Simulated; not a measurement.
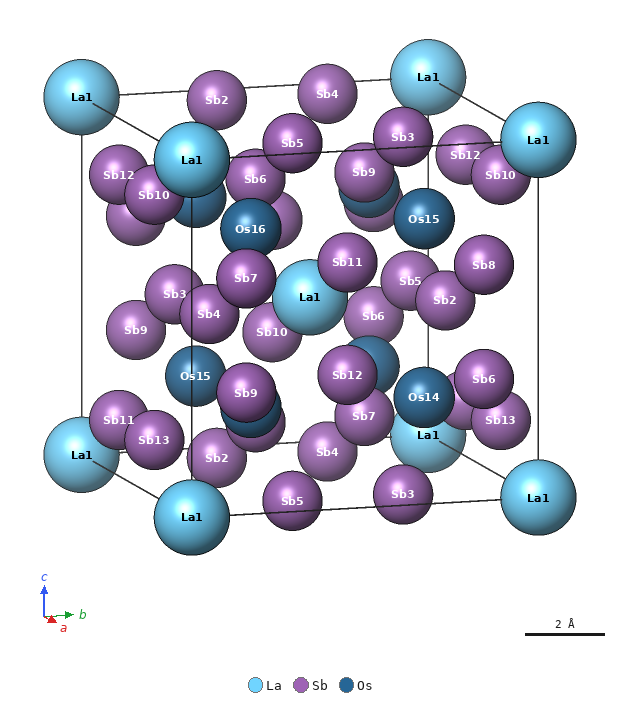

Fig. 1: The structure (spheres-only view of the cell 2 times as large as that of the calculation, set on its symmetry axes, seen slightly off an axis; atoms are numbered from 1 in the order of the input). An atom can appear more than once, as a periodic image.

## Band-structure calculation of LaSb12Os4 (part 1 of 2)

- system: LaSb12Os4 (Im-3, 17 atoms in the cell)
- method: DFT LDA, scalar-relativistic, plane waves, PAW, no spin polarisation

The structure derives from a Materials Project entry. Figures and captions count atoms from 1; the log counts them from 0 in places.

The program's output
```
La: projections on atomic orbitals take those of the free atom [Kr 4d10] 4f0 5s2 5p6 5d1 6s2, of charge +0.00 (hamiltonian.pseudopotentials.projection_atoms); the dataset's partial waves leave at most 1.9e-5 of an orbital's norm unspanned inside its sphere
scf.n_extra_bands = 42 over 128 filled bands (N_el = 255.0): the run solves 170 bands
Engine: dft, x86_64-unknown-linux-gnu
Pseudopotentials: kind: paw
Pseudopotential: La, paw, valence charge 11, recommended cutoff 420 eV (normal), La.paw
Pseudopotential: Sb, paw, valence charge 15, recommended cutoff 420 eV (normal), Sb.paw
Pseudopotential: Os, paw, valence charge 16, recommended cutoff 420 eV (normal), Os.paw
Functional definition: SPW92
  exchange = slater_x
  correlation = pw_c
Crystal: 17 atoms, lattice volume = 395.554 Å³
Basis set: ecut = 420 eV, 7803 PW (Γ)
Bands: 170, of which v1, the nominal top of the filled ones, is band 128 counted from 1 (127 counted from 0)
Symmetry: 24 space group operations
Space group: Im-3 (ITA 204), of the structure as read, at distance tolerance 7.3e-5 Å
k-points: 18 of 216
Non-local potential: La, projectors of the file, l = 0: 3, l = 1: 2, l = 2: 2, l = 3: 3
Non-local potential: Sb, projectors of the file, l = 0: 2, l = 1: 2, l = 2: 2, l = 3: 2
Non-local potential: Os, projectors of the file, l = 0: 3, l = 1: 2, l = 2: 2, l = 3: 1
PAW form: soft (Blöchl's): semilocal exchange-correlation on the pseudo side does not see the compensation charge
PAW frozen core: La, regenerated for the run's functional, and the local potential with it (the file was generated under x = pbe(κ = 0.804, μ = 0.2195149727645171), c = pbe(β = 0.06672455060314922))
PAW frozen core: Sb, regenerated for the run's functional, and the local potential with it (the file was generated under x = pbe(κ = 0.804, μ = 0.2195149727645171), c = pbe(β = 0.06672455060314922))
PAW frozen core: Os, regenerated for the run's functional, and the local potential with it (the file was generated under x = pbe(κ = 0.804, μ = 0.2195149727645171), c = pbe(β = 0.06672455060314922))
PAW one-centre angular grid: La, 590 points (default); XC on 64 Gauss nodes
PAW one-centre angular grid: Sb, 590 points (default); XC on 64 Gauss nodes
PAW one-centre angular grid: Os, 590 points (default); XC on 64 Gauss nodes
Initial density: superposition of atomic densities (neutral atoms: chi_scale 0, normalization atom), corrected by the library's trained network
Initial wavefunctions: pseudopotential atomic-orbital guess
Functional: x = slater, c = lda
SCF iter   1: F=—  HF=-126583.627878 eV  |F-HF|=—  |Δ(HF+E_count)|=         —  Δρ=7.23e-3  dr2=8.34e-2  ethr=1.77e-3  ⟨swp⟩=5.9  Hψ=11654  notcnv=0  defer=98
preconditioner: auto → Kerker (q_TF=auto, 2.536 Å⁻¹)  [metal: Δε(μ)=0.017 eV  Ē_g=8.857 eV  σ=0.100 eV  W_gap=0.10  n_scr=86 (ndim 8)  ℏωp=18.8 eV  f_vac=0.000  D(μ)=9.08/eV (n_scr^D=54)]
SCF iter   2: F=—  HF=-126583.607402 eV  |F-HF|=—  |Δ(HF+E_count)|=   2.05e-2  Δρ=3.66e-3  dr2=2.33e-2  ethr=3.27e-5  ⟨swp⟩=2.0  Hψ=4783  notcnv=0  defer=141
SCF iter   3: F=—  HF=-126583.601211 eV  |F-HF|=—  |Δ(HF+E_count)|=   6.19e-3  Δρ=5.99e-4  dr2=1.37e-3  ethr=9.13e-6  ⟨swp⟩=2.4  Hψ=4412  notcnv=0  defer=141
SCF iter   4: F=—  HF=-126583.600938 eV  |F-HF|=—  |Δ(HF+E_count)|=   2.73e-4  Δρ=9.64e-5  dr2=4.57e-5  ethr=5.39e-7  ⟨swp⟩=2.4  Hψ=4272  notcnv=0  defer=141
SCF iter   5: F=—  HF=-126583.600815 eV  |F-HF|=—  |Δ(HF+E_count)|=   1.23e-4  Δρ=3.36e-5  dr2=6.95e-6  ethr=1.79e-8  ⟨swp⟩=2.2  Hψ=4624  notcnv=0  defer=144
SCF iter   6: F=—  HF=-126583.600813 eV  |F-HF|=—  |Δ(HF+E_count)|=   1.94e-6  Δρ=9.81e-6  dr2=5.29e-7  ethr=2.72e-9  ⟨swp⟩=2.1  Hψ=4631  notcnv=0  defer=146
SCF iter   7: F=-126583.600813 eV  HF=-126583.600813 eV  |F-HF|=3.22e-8  |Δ(HF+E_count)|=   5.58e-8  Δρ=2.70e-6  dr2=5.64e-8  ethr=3.92e-11  ⟨swp⟩=14.8  Hψ=23961  notcnv=0
SCF 1 converged in 7 iterations: F = -126583.600813 eV  dr2 = 5.64e-8
  greatest PAW one-centre occupation: 1.000 electrons in one spin orbital (limit 2), on the Os atom at site 16 (counted from 0), in its partial waves of l = 0
NSCF: frozen V_eff on 62 k-points
NSCF: frozen V_eff on 45 k-points
SCF converged after 7 iterations
Free energy (F): -126583.600813 eV
Harris-Foulkes:  -126583.600813 eV  (|F-HF|=3.22e-8)
Internal energy: -126583.555232 eV  (E = F + TS)
E sigma→0 (E₀):  -126583.578023 eV
Entropy (-TS):   -0.045581 eV (-2.681 meV/atom)
Fermi energy:    13.270533 eV
--- Per-component energies (eV) ---
  E_band       = -2322.291632
  E_kinetic    = 4980.480294
  E_local      = -23648.115613  (includes V_loc(G=0)·N_el)
  E_nonlocal   = 4538.483427
  E_hartree    = 10596.459325
  E_xc         = -2866.306797
  E_vxc        = -2468.921552  (∫ρ·V_xc dr)
  E_paw        = -93380.109918  (= ΣΔE_a)
  E_vpaw       = -6917.133725  (= ΣTr[D̂ρ^β])
  E_aug_tail   = -0.000328  (compensation charges beyond the density's cutoff)
  E_ewald      = -26812.925157
  E_core_change = 8.479535  (= ΣΔE_core)
  E_smearing   = -0.045581  (= −TS)
  E_closure    = -0.000000  (closes the sum)
  Σ components = -126583.600813   (vs F -126583.600813, Δ=0.00e0)
--- Forces (eV/Å), atoms counted from 1 ---
  atom   1  La    -0.00000000     0.00000000     0.00000000
  atom   2  Sb     0.00011465    -0.00016118     0.00000000
  atom   3  Sb    -0.00011465     0.00016118    -0.00000000
  atom   4  Sb     0.00011465     0.00016118     0.00000000
  atom   5  Sb    -0.00011465    -0.00016118     0.00000000
  atom   6  Sb     0.00000000    -0.00011465    -0.00016118
  atom   7  Sb    -0.00000000     0.00011465     0.00016118
  atom   8  Sb     0.00000000    -0.00011465     0.00016118
  atom   9  Sb    -0.00000000     0.00011465    -0.00016118
  atom  10  Sb     0.00016118     0.00000000    -0.00011465
  atom  11  Sb    -0.00016118     0.00000000     0.00011465
  atom  12  Sb    -0.00016118     0.00000000    -0.00011465
  atom  13  Sb     0.00016118    -0.00000000     0.00011465
  atom  14  Os     0.00000000    -0.00000000     0.00000000
  atom  15  Os     0.00000000    -0.00000000    -0.00000000
  atom  16  Os     0.00000000    -0.00000000    -0.00000000
  atom  17  Os     0.00000000    -0.00000000     0.00000000
  max |Σ_I F_I| component: 1.08e-17 eV/Å
--- Stress (GPa, compression-positive) ---
        0.005664      -0.000000       0.000000
       -0.000000       0.005664       0.000000
       -0.000000      -0.000000       0.005664
  P = ⅓ Tr σ = 0.0057 GPa (0.057 kbar)
--- Band table (eV; the first three rows and the last of 18) ---
  k-point 0: bands = ["-71.7198", "-71.7198", "-71.7198", "-71.7198", "-31.1914", "-31.1914", "-31.1914", "-31.1903", "-31.1859", "-31.1859", "-31.1859", "-31.1842", "-31.1842", "-31.1842", "-31.1833", "-31.1833", "-19.5833", "-15.2319", "-15.2319", "-15.2191", "-15.1694", "-15.1694", "-15.1665", "-15.1665", "-15.1665", "-15.1577", "-15.1431", "-15.1431", "-15.1431", "-15.1152", "-15.1152", "-15.1152", "-15.1049", "-15.1049", "-15.1049", "-15.0894", "-15.0894", "-15.0894", "-15.0848", "-15.0848",
      "-15.0775", "-15.0775", "-15.0775", "-15.0752", "-15.0743", "-15.0743", "-15.0743", "-15.0709", "-15.0709", "-15.0709", "-15.0650", "-15.0650", "-15.0650", "-15.0444", "-15.0444", "-15.0444", "-15.0291", "-15.0291", "-15.0287", "-15.0214", "-15.0214", "-15.0214", "-15.0169", "-15.0104", "-15.0104", "-15.0049", "-15.0049", "-15.0049", "-15.0016", "-15.0016", "-15.0016", "-14.9964", "-14.9964", "-14.9964", "-14.9943", "-14.9943", "-14.9943", "-3.3149", "-3.3149", "-3.3149",
      "0.9690", "3.0110", "3.0110", "4.0195", "4.0195", "4.0195", "4.3707", "4.3707", "4.3707", "4.4608", "4.4608", "4.4608", "8.0176", "8.1122", "8.1122", "8.8387", "8.8387", "8.8387", "9.7448", "9.7448", "9.7448", "9.9444", "10.1757", "10.1757", "10.1757", "11.0365", "11.0365", "11.1507", "11.1507", "11.1507", "11.5323", "11.5323", "11.5323", "11.5791", "11.5791", "11.5791", "12.1142", "12.1142", "12.1142", "12.1594",
      "12.1594", "12.1594", "12.8052", "12.8052", "13.0140", "13.0140", "13.6144", "13.8153", "14.6062", "14.6062", "14.6062", "14.9037", "14.9037", "14.9849", "14.9849", "14.9849", "15.1197", "15.1197", "15.1197", "15.3688", "15.5058", "15.5058", "15.5058", "15.5654", "15.5654", "15.5654", "16.9317", "16.9317", "16.9317", "17.4760", "17.4760", "17.5700", "17.8945", "17.8945", "17.8945", "18.7767", "18.7767", "18.7767", "18.9691", "18.9691",
      "18.9691", "19.7938", "19.7938", "19.7938", "20.2762", "20.2762", "20.5109", "20.5109", "20.5109", "20.8256"]
  k-point 1: bands = ["-71.7198", "-71.7198", "-71.7198", "-71.7198", "-31.1914", "-31.1914", "-31.1913", "-31.1904", "-31.1859", "-31.1859", "-31.1858", "-31.1843", "-31.1843", "-31.1842", "-31.1834", "-31.1833", "-19.5833", "-15.2320", "-15.2311", "-15.2198", "-15.1694", "-15.1687", "-15.1674", "-15.1673", "-15.1668", "-15.1587", "-15.1437", "-15.1436", "-15.1433", "-15.1156", "-15.1156", "-15.1154", "-15.1054", "-15.1051", "-15.1048", "-15.0884", "-15.0879", "-15.0875", "-15.0849", "-15.0839",
      "-15.0796", "-15.0792", "-15.0774", "-15.0744", "-15.0740", "-15.0736", "-15.0732", "-15.0704", "-15.0689", "-15.0688", "-15.0653", "-15.0648", "-15.0640", "-15.0435", "-15.0425", "-15.0418", "-15.0303", "-15.0301", "-15.0297", "-15.0229", "-15.0227", "-15.0215", "-15.0172", "-15.0122", "-15.0114", "-15.0102", "-15.0098", "-15.0049", "-15.0025", "-14.9997", "-14.9990", "-14.9964", "-14.9959", "-14.9941", "-14.9941", "-14.9939", "-14.9924", "-3.3167", "-3.3156", "-3.3150",
      "1.0711", "2.8752", "2.9959", "3.7277", "3.7965", "3.9976", "4.0303", "4.1950", "4.3775", "4.7608", "4.9245", "4.9837", "8.1743", "8.1967", "8.2326", "8.8074", "8.8203", "8.8436", "9.1876", "9.6201", "9.7356", "9.7413", "10.0792", "10.3912", "10.6440", "10.8456", "10.8499", "10.9028", "11.0937", "11.1945", "11.2510", "11.3826", "11.4337", "11.7868", "11.8901", "11.9130", "11.9816", "12.0866", "12.1837", "12.3019",
      "12.3833", "12.4364", "12.4525", "12.6188", "12.9437", "12.9906", "13.3550", "13.4917", "14.5290", "14.5951", "14.6632", "14.9249", "14.9340", "15.1024", "15.1046", "15.1278", "15.1584", "15.2142", "15.3342", "15.3710", "15.3992", "15.4950", "15.5241", "15.7522", "15.7968", "15.9660", "16.5237", "16.7896", "16.9144", "17.4611", "17.5214", "17.5684", "17.7927", "17.9288", "18.0937", "18.4654", "18.6376", "18.8674", "18.9694", "19.3462",
      "19.3679", "19.5074", "19.5894", "19.7760", "19.8138", "19.9430", "20.0294", "20.0599", "20.7245", "20.7510"]
```

Time and hardware: the LDA single point behind this (17 atoms in its input) needed 40 s of wall time on 8 threads of Intel Xeon Platinum 8488C (Sapphire Rapids), with a peak memory of 4.3 GiB. Launch command: `dft run input.yaml --threads 8 --pin off --max-ram 22528MiB --backend cpu --events-out ev --progress --plain --runs-dir out`. The host was shared, so the time is rough. The program was a development build.
